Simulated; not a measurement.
## Electronic structure of PtSe2 in real space

Input

```
crystal:
  lattice:
    - [3.7730056198, 0.0, 0.0]
    - [-1.8865028099, 3.2675187154, 0.0]
    - [0.0, 0.0, 5.1286129021]
  atoms:
    - { symbol: Pt, position: [0.0, 0.0, 0.0] }
    - { symbol: Se, position: [0.6666666667, 0.3333333333, 0.75] }
    - { symbol: Se, position: [0.3333333333, 0.6666666667, 0.25] }
hamiltonian:
  xc: pbesol
  pseudopotentials: { kind: paw }
kpoints:
  mp_grid: { grid: [8, 8, 5] }
scf:
  occupations: { method: fermi_dirac, width: 0.05 }
output:
  forces: true
  stress: true
  eigenvalues: true
  write_density: true
  write_potential: true
  elf: true
  volumetric_format: npy
```

Launched as:

```sh
dft run input.yaml --threads 2 --pin off --max-ram 5632MiB --backend cpu --events-out ev --progress --plain --runs-dir out
```

Below, planes, directions and counts refer to the conventional cell (a = 3.77 Å, b = 3.77 Å, c = 5.13 Å, α = 90.00°, β = 90.00°, γ = 120.00°).

Space group P-3m1; computed pressure about −3 GPa in this cell.

Theory: Kohn-Sham DFT of a periodic cell, PBEsol, built-in PAW.

The density is the valence pseudo-density of a PAW calculation; it isn't the true density close to the nuclei.

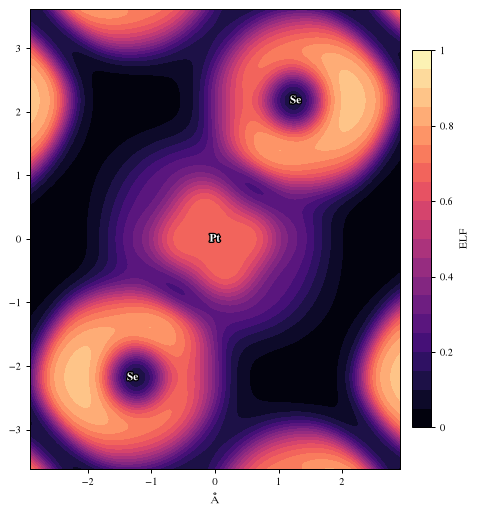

Figure 1. Electron localisation function on the (110) plane of the conventional cell.

Question: Read the bonding off the picture.

Answer:
- The section cuts through Pt and Se sites.
- Pt–Se (2.53 Å): the ELF is about 0.50 at the midpoint.
- The features right at Pt lie inside the PAW spheres, where the map follows smoothed inner orbitals and isn't to be read closely.

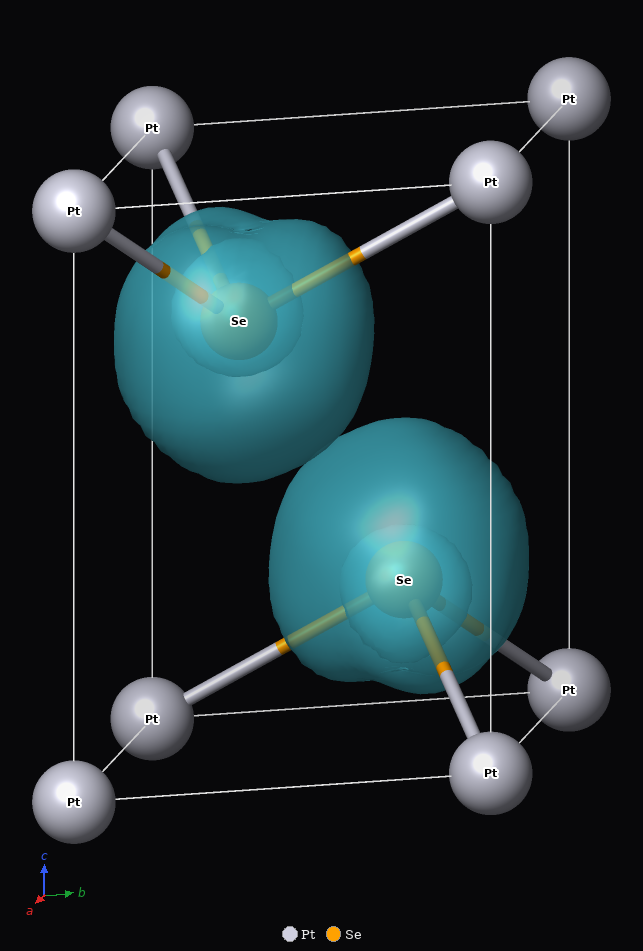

Figure 2. Isosurface of the electron localisation function at 0.65 (cyan), seen slightly off an axis. Core shells and regions of very low density are left out. Sticks mark near contacts.

Question: Describe the localisation domains.

Answer: The ELF exceeds this value in two regions wrapped around Se (the valence shell of each), counted in one cell of 3 atoms. Any copies at cell faces, edges or corners count once.

Question: Metal or insulator at this level of theory?

Answer: It has no gap at the Fermi level in this calculation; for some compounds with open d or f shells that is a failure of the functional, or of the magnetic order tried, and not a property.
